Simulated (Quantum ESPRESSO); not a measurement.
## Electronic-structure run of MoSe2 (part 1 of 2)

- system: MoSe2 (P6₃/mmc, 6 atoms in the cell)
- method: Kohn-Sham DFT of a periodic cell, BEEF-vdW, PseudoDojo 0.4.1 SR PBE standard, no spin polarisation (Quantum ESPRESSO 7.5)

The structure derives from an entry of the Crystallography Open Database.

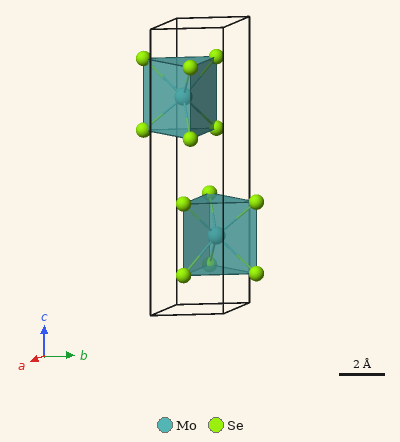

Figure 1. The structure (polyhedral view of the cell of the calculation, seen slightly off an axis; polyhedra are completed across the faces of the cell).

**Results in brief**

- outcome: converged
- space group (tolerance 0.01 Å): P6₃/mmc (194)
- electrons treated: 92
- free energy: −17126.1494 eV
- Fermi energy: 13.211 eV
- gap on the k-point mesh: 0.88 eV
- gap on the band path: 0.88 eV
- pressure: 8.99 GPa
- largest force (length of the vector): 1.224 eV/Å
- hardware: 1 thread of Arm Neoverse V2, 24 GiB of memory available, shared host
- wall time: 13 min
- peak memory: 0.71 GiB

**Remarks**

Also noted for this run: potentials made for another functional. Points of doubt noted for this run: potentials made for another functional. The cell is under a pressure of 9.0 GPa at this level, so it is not at its volume of zero pressure.

**Input**
```
&CONTROL
  calculation = 'scf'
  prefix = 'pwscf'
  outdir = './tmp'
  pseudo_dir = './pseudo'
  tprnfor = .true.
  tstress = .true.
  disk_io = 'low'
/
&SYSTEM
  ibrav = 0
  A = 3.288
  nat = 6
  ntyp = 2
  ecutwfc = 86
  nbnd = 60
  input_dft = 'beef-vdw'
  occupations = 'smearing'
  smearing = 'fd'
  degauss = 0.00367493
/
&ELECTRONS
  conv_thr = 1.2d-09
  electron_maxstep = 120
  mixing_beta = 0.5
/
ATOMIC_SPECIES
Mo    95.9500 Mo.upf
Se    78.9710 Se.upf
CELL_PARAMETERS alat
   1.0000000000    0.0000000000    0.0000000000
  -0.5000000000    0.8660254038    0.0000000000
   0.0000000000    0.0000000000    3.9233576642
ATOMIC_POSITIONS alat
Mo     0.5000000000    0.2886751346    2.9425182482
Mo    -0.0000000001    0.5773502692    0.9808394161
Se     0.5000000000    0.2886751346    1.4712591241
Se    -0.0000000001    0.5773502692    3.4329379562
Se     0.5000000000    0.2886751346    0.4904197080
Se    -0.0000000001    0.5773502692    2.4520985401
K_POINTS automatic
9 9 2 0 0 0
```

**File bands.in**
```
&CONTROL
  calculation = 'bands'
  prefix = 'pwscf'
  outdir = './tmp'
  pseudo_dir = './pseudo'
  disk_io = 'low'
  verbosity = 'high'
/
&SYSTEM
  ibrav = 0
  A = 3.288
  nat = 6
  ntyp = 2
  ecutwfc = 86
  nbnd = 60
  input_dft = 'beef-vdw'
  occupations = 'smearing'
  smearing = 'fd'
  degauss = 0.00367493
/
&ELECTRONS
  conv_thr = 1d-08
  electron_maxstep = 120
  mixing_beta = 0.5
  diago_full_acc = .true.
/
ATOMIC_SPECIES
Mo    95.9500 Mo.upf
Se    78.9710 Se.upf
CELL_PARAMETERS alat
   1.0000000000    0.0000000000    0.0000000000
  -0.5000000000    0.8660254038    0.0000000000
   0.0000000000    0.0000000000    3.9233576642
ATOMIC_POSITIONS alat
Mo     0.5000000000    0.2886751346    2.9425182482
Mo    -0.0000000001    0.5773502692    0.9808394161
Se     0.5000000000    0.2886751346    1.4712591241
Se    -0.0000000001    0.5773502692    3.4329379562
Se     0.5000000000    0.2886751346    0.4904197080
Se    -0.0000000001    0.5773502692    2.4520985401
K_POINTS crystal
60
 0.0000000000  0.0000000000  0.0000000000 1
 0.0555555556  0.0000000000  0.0000000000 1
 0.1111111111  0.0000000000  0.0000000000 1
 0.1666666667  0.0000000000  0.0000000000 1
 0.2222222222  0.0000000000  0.0000000000 1
 0.2777777778  0.0000000000  0.0000000000 1
 0.3333333333  0.0000000000  0.0000000000 1
 0.3888888889  0.0000000000  0.0000000000 1
 0.4444444444  0.0000000000  0.0000000000 1
 0.5000000000  0.0000000000  0.0000000000 1
 0.4666666667  0.0666666667  0.0000000000 1
 0.4333333333  0.1333333333  0.0000000000 1
 0.4000000000  0.2000000000  0.0000000000 1
 0.3666666667  0.2666666667  0.0000000000 1
 0.3333333333  0.3333333333  0.0000000000 1
 0.3030303030  0.3030303030  0.0000000000 1
 0.2727272727  0.2727272727  0.0000000000 1
 0.2424242424  0.2424242424  0.0000000000 1
 0.2121212121  0.2121212121  0.0000000000 1
 0.1818181818  0.1818181818  0.0000000000 1
 0.1515151515  0.1515151515  0.0000000000 1
 0.1212121212  0.1212121212  0.0000000000 1
 0.0909090909  0.0909090909  0.0000000000 1
 0.0606060606  0.0606060606  0.0000000000 1
 0.0303030303  0.0303030303  0.0000000000 1
 0.0000000000  0.0000000000  0.0000000000 1
 0.0000000000  0.0000000000  0.5000000000 1
 0.0500000000  0.0000000000  0.5000000000 1
 0.1000000000  0.0000000000  0.5000000000 1
 0.1500000000  0.0000000000  0.5000000000 1
 0.2000000000  0.0000000000  0.5000000000 1
 0.2500000000  0.0000000000  0.5000000000 1
 0.3000000000  0.0000000000  0.5000000000 1
 0.3500000000  0.0000000000  0.5000000000 1
 0.4000000000  0.0000000000  0.5000000000 1
 0.4500000000  0.0000000000  0.5000000000 1
 0.5000000000  0.0000000000  0.5000000000 1
 0.4666666667  0.0666666667  0.5000000000 1
 0.4333333333  0.1333333333  0.5000000000 1
 0.4000000000  0.2000000000  0.5000000000 1
 0.3666666667  0.2666666667  0.5000000000 1
 0.3333333333  0.3333333333  0.5000000000 1
 0.3076923077  0.3076923077  0.5000000000 1
 0.2820512821  0.2820512821  0.5000000000 1
 0.2564102564  0.2564102564  0.5000000000 1
 0.2307692308  0.2307692308  0.5000000000 1
 0.2051282051  0.2051282051  0.5000000000 1
 0.1794871795  0.1794871795  0.5000000000 1
 0.1538461538  0.1538461538  0.5000000000 1
 0.1282051282  0.1282051282  0.5000000000 1
 0.1025641026  0.1025641026  0.5000000000 1
 0.0769230769  0.0769230769  0.5000000000 1
 0.0512820513  0.0512820513  0.5000000000 1
 0.0256410256  0.0256410256  0.5000000000 1
 0.0000000000  0.0000000000  0.5000000000 1
 0.5000000000  0.0000000000  0.5000000000 1
 0.5000000000  0.0000000000  0.0000000000 1
 0.3333333333  0.3333333333  0.0000000000 1
 0.3333333333  0.3333333333  0.2500000000 1
 0.3333333333  0.3333333333  0.5000000000 1
```

Command:
```bash
OMP_NUM_THREADS=1 pw.x -in pw.in > pw.out
OMP_NUM_THREADS=1 pw.x -in bands.in > bands.out
```

**The program's output**
```
This program is part of the open-source Quantum ESPRESSO suite
     for quantum simulation of materials; please cite
         "P. Giannozzi et al., J. Phys.:Condens. Matter 21 395502 (2009);
         "P. Giannozzi et al., J. Phys.:Condens. Matter 29 465901 (2017);
         "P. Giannozzi et al., J. Chem. Phys. 152 154105 (2020);
          URL
     in publications or presentations arising from this work. More details at

     **************************************************************************
     Initializing libbeef V0.1.2 with the BEEF-vdW functional.
     Citation: Wellendorff et al., PRB 85, 235149 (2012).
     **************************************************************************

     IMPORTANT: XC functional enforced from input :
     Exchange-correlation= BEEF-VDW
                           (   1   4  43  14   2   0   0)
     Any further DFT definition will be discarded
     Please, verify this is what you really want

     Message from routine setup:
     using ibrav=0 with symmetry is DISCOURAGED, use correct ibrav instead

     G-vector sticks info
     --------------------
     sticks:   dense  smooth     PW     G-vecs:    dense   smooth      PW
     Sum         925     925    253                87911    87911   13553

     Using Slab Decomposition

     bravais-lattice index     =            0
     lattice parameter (alat)  =       6.2134  a.u.
     unit-cell volume          =     815.0431 (a.u.)^3
     number of atoms/cell      =            6
     number of atomic types    =            2
     number of electrons       =        92.00
     number of Kohn-Sham states=           60
     kinetic-energy cutoff     =      86.0000  Ry
     charge density cutoff     =     344.0000  Ry
     scf convergence threshold =      1.2E-09
     mixing beta               =       0.5000
     number of iterations used =            8  plain     mixing
     Exchange-correlation= BEEF-VDW
                           (   1   4  43  14   2   0   0)

     celldm(1)=   6.213419  celldm(2)=   0.000000  celldm(3)=   0.000000
     celldm(4)=   0.000000  celldm(5)=   0.000000  celldm(6)=   0.000000

     crystal axes: (cart. coord. in units of alat)
               a(1) = (   1.000000   0.000000   0.000000 )
               a(2) = (  -0.500000   0.866025   0.000000 )
               a(3) = (   0.000000   0.000000   3.923358 )

     reciprocal axes: (cart. coord. in units 2 pi/alat)
               b(1) = (  1.000000  0.577350 -0.000000 )
               b(2) = (  0.000000  1.154701  0.000000 )
               b(3) = (  0.000000 -0.000000  0.254884 )

     PseudoPot. # 1 for Mo read from file:
     Mo.upf
     Pseudo is Norm-conserving + core correction, Zval = 14.0
     Generated using ONCVPSP code by D. R. Hamann
     Using radial grid of 1640 points,  6 beta functions with:
                l(1) =   0
                l(2) =   0
                l(3) =   1
                l(4) =   1
                l(5) =   2
                l(6) =   2

     PseudoPot. # 2 for Se read from file:
     Se.upf
     Pseudo is Norm-conserving + core correction, Zval = 16.0
     Generated using ONCVPSP code by D. R. Hamann
     Using radial grid of 1214 points,  6 beta functions with:
                l(1) =   0
                l(2) =   0
                l(3) =   1
                l(4) =   1
                l(5) =   2
                l(6) =   2

     atomic species   valence    mass     pseudopotential
     Mo               14.00    95.95000     Mo( 1.00)
     Se               16.00    78.97100     Se( 1.00)

     24 Sym. Ops., with inversion, found (12 have fractional translation)

   Cartesian axes

     site n.     atom                  positions (alat units)
         1        Mo     tau(   1) = (   0.5000000   0.2886751   2.9425182  )
         2        Mo     tau(   2) = (  -0.0000000   0.5773503   0.9808394  )
         3        Se     tau(   3) = (   0.5000000   0.2886751   1.4712591  )
         4        Se     tau(   4) = (  -0.0000000   0.5773503   3.4329380  )
         5        Se     tau(   5) = (   0.5000000   0.2886751   0.4904197  )
         6        Se     tau(   6) = (  -0.0000000   0.5773503   2.4520985  )

     number of k points=    24  Fermi-Dirac smearing, width (Ry)=  0.0037
                       cart. coord. in units 2pi/alat
        k(    1) = (   0.0000000   0.0000000   0.0000000), wk =   0.0123457
        k(    2) = (   0.0000000   0.0000000  -0.1274419), wk =   0.0123457
        k(    3) = (   0.0000000   0.1283001   0.0000000), wk =   0.0740741
        k(    4) = (   0.0000000   0.1283001  -0.1274419), wk =   0.0740741
        k(    5) = (   0.0000000   0.2566001   0.0000000), wk =   0.0740741
        k(    6) = (   0.0000000   0.2566001  -0.1274419), wk =   0.0740741
        k(    7) = (   0.0000000   0.3849002   0.0000000), wk =   0.0740741
        k(    8) = (   0.0000000   0.3849002  -0.1274419), wk =   0.0740741
        k(    9) = (   0.0000000   0.5132002   0.0000000), wk =   0.0740741
        k(   10) = (   0.0000000   0.5132002  -0.1274419), wk =   0.0740741
        k(   11) = (   0.1111111   0.1924501   0.0000000), wk =   0.0740741
        k(   12) = (   0.1111111   0.1924501  -0.1274419), wk =   0.0740741
        k(   13) = (   0.1111111   0.3207501   0.0000000), wk =   0.1481481
        k(   14) = (   0.1111111   0.3207501  -0.1274419), wk =   0.1481481
        k(   15) = (   0.1111111   0.4490502   0.0000000), wk =   0.1481481
        k(   16) = (   0.1111111   0.4490502  -0.1274419), wk =   0.1481481
        k(   17) = (   0.1111111   0.5773503   0.0000000), wk =   0.0740741
        k(   18) = (   0.1111111   0.5773503  -0.1274419), wk =   0.0740741
        k(   19) = (   0.2222222   0.3849002   0.0000000), wk =   0.0740741
        k(   20) = (   0.2222222   0.3849002  -0.1274419), wk =   0.0740741
        k(   21) = (   0.2222222   0.5132002   0.0000000), wk =   0.1481481
        k(   22) = (   0.2222222   0.5132002  -0.1274419), wk =   0.1481481
        k(   23) = (   0.3333333   0.5773503   0.0000000), wk =   0.0246914
        k(   24) = (   0.3333333   0.5773503  -0.1274419), wk =   0.0246914

     Dense  grid:    87911 G-vectors     FFT dimensions: (  40,  40, 144)

     Initial potential from superposition of free atoms

     starting charge      91.9968, renormalised to      92.0000

     %%%%%%%%%%%%%%%%%%%%%%%%%%%%%%%%%%%%%%%%%%%%%%%%%%%%%%%%%%%%%%%%%%%%%%%%
     %                                                                      %
     % You are using vdW-DF, which was implemented by the Thonhauser group. %
     % Please cite the following two papers that made this development      %
     % possible and the two reviews that describe the various versions:     %
     %                                                                      %
     %   T. Thonhauser et al., PRL 115, 136402 (2015).                      %
     %   T. Thonhauser et al., PRB 76, 125112 (2007).                       %
     %   K. Berland et al., Rep. Prog. Phys. 78, 066501 (2015).             %
     %   D.C. Langreth et al., J. Phys.: Condens. Matter 21, 084203 (2009). %
     %                                                                      %
     % If you are calculating stress with vdW-DF, please also cite:         %
     %                                                                      %
     %   R. Sabatini et al., J. Phys.: Condens. Matter 24, 424209 (2012).   %
     %                                                                      %
     %%%%%%%%%%%%%%%%%%%%%%%%%%%%%%%%%%%%%%%%%%%%%%%%%%%%%%%%%%%%%%%%%%%%%%%%

     %%%%%%%%%%%%%%%%%%%%%%%%%%%%%%%%%%%%%%%%%%%%%%%%%%%%%%%%%%%%%%%%%%%%%%%%
     %                                                                      %
     %  vdW-DF NEWS:                                                        %
     %                                                                      %
     %  * vdW-DF3 is now available. DOI: 10.1021/acs.jctc.0c00471           %
     %    use with input_dft = 'vdW-DF3-opt1' or 'vdW-DF3-opt2'             %
     %                                                                      %
     %  * Unscreened and range-separated hybrid vdW-DF-cx functionals       %
     %    DOI: 10.1063/1.4986522 and 10.1088/1361-648X/ac2ad2               %
     %    use with input_dft = 'vdW-DF-cx0'    and 'vdW-DF-ahcx'            %
     %  * Unscreened and range-separated hybrid vdW-DF2-b86r functionals    %
     %    DOI: 10.1063/1.4986522 and DOI: 10.1103/PhysRevX.12.041003        %
     %    use with input_dft = 'vdW-DF2-br0' and 'vdW-DF2-ahbr'             %
     %                                                                      %
     %%%%%%%%%%%%%%%%%%%%%%%%%%%%%%%%%%%%%%%%%%%%%%%%%%%%%%%%%%%%%%%%%%%%%%%%

     Starting wfcs are   56 randomized atomic wfcs +    4 random wfcs

     Self-consistent Calculation

     iteration #  1     ecut=    86.00 Ry     beta= 0.50
     Davidson diagonalization with overlap
     ethr =  1.00E-02,  avg # of iterations =  6.6

     Threshold (ethr) on eigenvalues was too large:
     Diagonalizing with lowered threshold

     Davidson diagonalization with overlap
     ethr =  4.98E-04,  avg # of iterations =  1.8

     total energy              =   -1258.57584988 Ry
     estimated scf accuracy    <       0.46568707 Ry

     iteration #  2     ecut=    86.00 Ry     beta= 0.50
     Davidson diagonalization with overlap
     ethr =  5.06E-04,  avg # of iterations =  2.5

     total energy              =   -1258.48875974 Ry
     estimated scf accuracy    <       1.61031963 Ry

     iteration #  3     ecut=    86.00 Ry     beta= 0.50
     Davidson diagonalization with overlap
     ethr =  5.06E-04,  avg # of iterations =  2.0

     total energy              =   -1258.74073074 Ry
     estimated scf accuracy    <       0.08244555 Ry

     iteration #  4     ecut=    86.00 Ry     beta= 0.50
     Davidson diagonalization with overlap
     c_bands:  1 eigenvalues not converged
     ethr =  8.96E-05,  avg # of iterations =  2.3

     total energy              =   -1258.74819584 Ry
     estimated scf accuracy    <       0.00352614 Ry

     iteration #  5     ecut=    86.00 Ry     beta= 0.50
     Davidson diagonalization with overlap
     ethr =  3.83E-06,  avg # of iterations =  7.2

     total energy              =   -1258.74867465 Ry
     estimated scf accuracy    <       0.00051599 Ry

     iteration #  6     ecut=    86.00 Ry     beta= 0.50
     Davidson diagonalization with overlap
     ethr =  5.61E-07,  avg # of iterations =  2.0

     total energy              =   -1258.74876113 Ry
     estimated scf accuracy    <       0.00002078 Ry

     iteration #  7     ecut=    86.00 Ry     beta= 0.50
     Davidson diagonalization with overlap
     ethr =  2.26E-08,  avg # of iterations =  3.1

     total energy              =   -1258.74876539 Ry
     estimated scf accuracy    <       0.00000050 Ry

     iteration #  8     ecut=    86.00 Ry     beta= 0.50
     Davidson diagonalization with overlap
     ethr =  5.41E-10,  avg # of iterations =  4.3

     total energy              =   -1258.74876561 Ry
     estimated scf accuracy    <       0.00000010 Ry

     iteration #  9     ecut=    86.00 Ry     beta= 0.50
     Davidson diagonalization with overlap
     ethr =  1.08E-10,  avg # of iterations =  2.0

     total energy              =   -1258.74876563 Ry
     estimated scf accuracy    <          1.4E-09 Ry

     iteration # 10     ecut=    86.00 Ry     beta= 0.50
     Davidson diagonalization with overlap
     ethr =  1.55E-12,  avg # of iterations =  4.0

     total energy              =   -1258.74876563 Ry
     estimated scf accuracy    <          1.7E-09 Ry

     iteration # 11     ecut=    86.00 Ry     beta= 0.50
     Davidson diagonalization with overlap
     ethr =  1.55E-12,  avg # of iterations =  2.0

     End of self-consistent calculation

          k = 0.0000 0.0000 0.0000 ( 10961 PWs)   bands (ev):

   -48.7427 -48.7427 -35.6407 -35.6407 -35.6407 -35.6407 -35.6402 -35.6402
   -35.6402 -35.6402 -35.5884 -35.5884 -35.5882 -35.5882 -35.5871 -35.5871
   -35.5869 -35.5869 -35.5705 -35.5703 -35.5674 -35.5671 -22.8586 -22.8586
   -22.6896 -22.6896 -22.6896 -22.6896  -2.2600  -2.0331  -1.1738  -0.8154
     6.2554   7.2559   9.5698   9.9098   9.9098   9.9228   9.9228  10.9607
    10.9607  10.9996  10.9996  11.7809  11.9504  12.8272  15.2091  15.2091
    15.2608  15.2608  15.4666  15.4666  15.6362  15.6362  18.1531  18.5524
    20.9263  21.0571  21.3512  22.8473

          k = 0.0000 0.0000-0.1274 ( 10920 PWs)   bands (ev):
```
